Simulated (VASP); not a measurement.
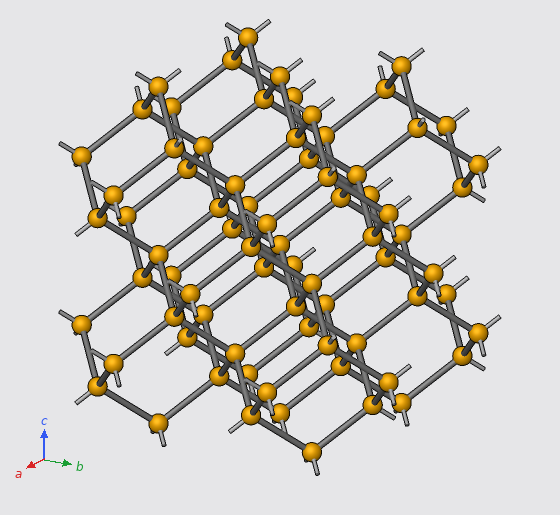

A cut-out of a periodic net derived from a crystal structure. Nodes are coloured by topological kind. Short stubs are edges that leave the cut-out.

**Classify the net: periodicity, connectivity, name.**

A uninodal 4-connected, three-periodic net. It is the dia net, known from diamond, zinc blende and cristobalite.

**Give point symbol and coordination sequence.**

6⁶, sequence 4, 12, 24, 42, 64.

The net was derived as follows. System HgS (space group F-43m, No. 216); source of the atomic positions: coordinates from a relaxation with VASP Kohn-Sham DFT of a periodic cell, PBEsol0, VASP PAW PBE potentials, recommended (VASP). Bonds are taken as Hg–S below 2.9 Å; no other contact counts. Simplification: prune 0- and 1-connected atoms, fold 2-connected ones into links. Hg and S are 4-connected nodes.

Run time: the PBEsol0 cell relaxation behind this (2 atoms in its input) took 46 min (wall time) on one MPI rank of Intel Xeon Platinum 8259CL (Skylake/Cascade Lake). Launch command: `mpirun -np 1 vasp_std > vasp.out`. The host was shared with other jobs.
